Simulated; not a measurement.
The coordinates of a crystal:

```xyz
10
Lattice="2.8947 0.0000 0.0000 -1.4473 2.5069 0.0000 0.0000 0.0000 15.3046" Properties=species:S:1:pos:R:3 pbc="T T T"
W     1.4473    0.8356    2.3668
W     0.0000    1.6713   12.9378
W     0.0000    1.6713   10.0191
W     1.4473    0.8356    5.2855
N     1.4473    0.8356   14.0530
N     0.0000    1.6713    1.2516
N     0.0000    1.6713    6.4007
N     1.4473    0.8356    8.9038
N     1.4473    0.8356   11.4784
N     0.0000    1.6713    3.8261
```

### Characterise the structure given above.

Formula: W2N3. The space group is P6_3/mmc (No. 194); the lattice is primitive hexagonal. In the cell are 4 W, 6 N, which makes 2 formula units. W is linked to seven W and six N (2.89 to 2.92 Å to W, 2.01 to 2.22 Å to N). N takes two kinds of site: 4f with three W in a trigonal pyramidal arrangement at 2.01 Å; 2c with six W in a trigonal prismatic arrangement at 2.22 Å. The contacts within bonding distance build W2N3 layers parallel to (001).

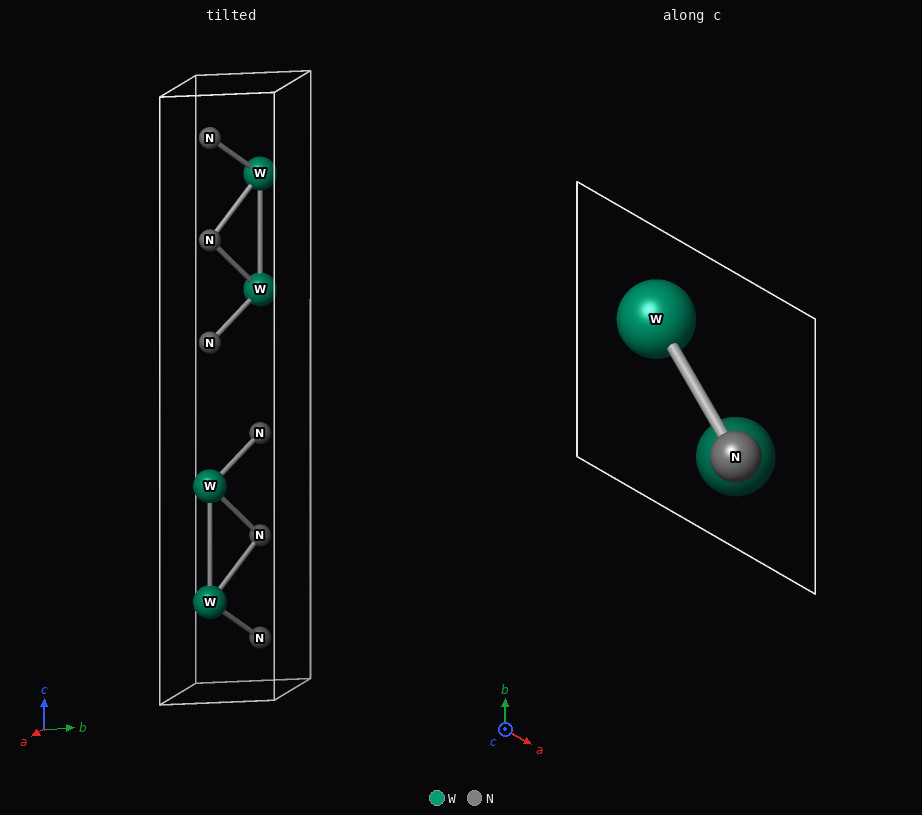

The figure gives a ball-and-stick picture of the atoms, viewed slightly off an axis and along the c axis. One conventional unit cell is framed, with atoms on its boundary repeated. Colours: tungsten teal, nitrogen grey.

The structure comes from a structure listed in the Materials Project. Earlier steps of the study, as a rule a relaxation of our own, may have changed the cell and positions, so they can lie some per cent off the listed ones. It was the input of a calculation with the program.

Run time: a run of the PBE+D3(BJ) single point behind this (10 atoms in its input) took 52 s on 2 threads of Intel Xeon at 2.5 GHz (Skylake/Cascade Lake), with a peak memory of 0.72 GiB. Launch command: `dft run input.yaml --threads 2 --pin off --max-ram 5120MiB --backend cpu --events-out ev --progress --plain --runs-dir out`. The host was shared with other jobs. The program was a development build.
